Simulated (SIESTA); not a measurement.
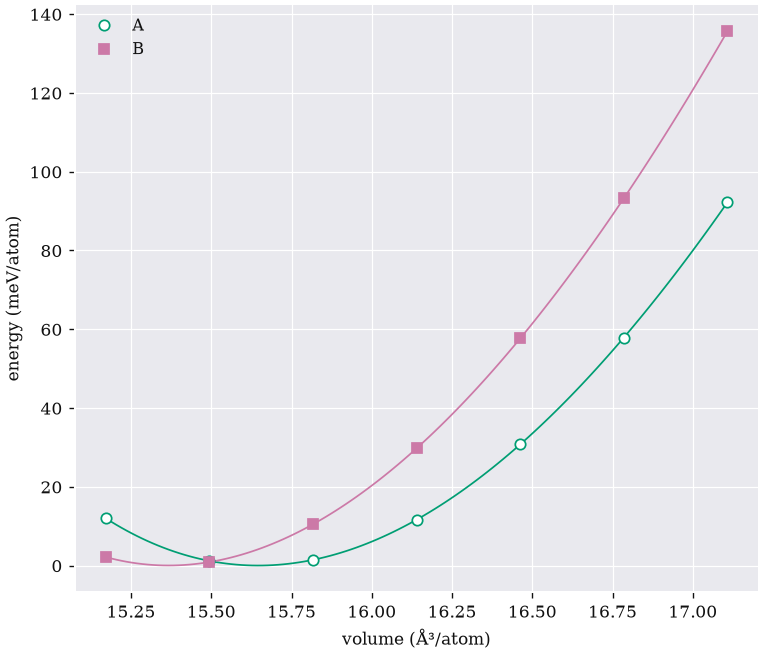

The figure compares two calculations of the energy against volume, each curve from its own zero. The first is for NbRu, space group Pm-3m (No. 221).

The cell holds 2 atoms.

Method: DFT in numerical atomic orbitals with pseudopotentials, no spin polarisation; energies at scaled volumes of the given cell, shape and fractions fixed, counted from the fit's minimum, third-order Birch-Murnaghan fit (SIESTA 5.4.2). Level: PBEsol.

```csv
setting,value
k mesh,8×8×8
occupations,Fermi–Dirac
smearing width,0.05 eV
potentials,"PseudoDojo 0.4 standard, converted to PSML, two zetas on semicore shells"
program settings,"basis DZP, mesh cutoff 800 Ry"
```

In the second, the level changes from PBEsol to LDA.

Which of A and B is the second calculation, and what did the change do?

Answer. B. The equilibrium volume falls from 15.65 to 15.37 Å³/atom (−1.8 %) and the bulk modulus rises from 253 to 269 GPa (+6.3 %).

For both, limits of the calculation: mulliken charges of long orbitals.

V0 and the bulk modulus come from third-order Birch–Murnaghan fits.

Wall time of the runs with 2 atoms in the input: LDA single point (7 runs), 88 s to 1.8 min each; PBEsol single point (7 runs), 95 s to 1.9 min each; LDA equation of state, 11 min; PBEsol equation of state, 12 min. They ran on one thread of Arm Neoverse V2. Each time covers all that its run computed. The hosts were shared with other jobs.
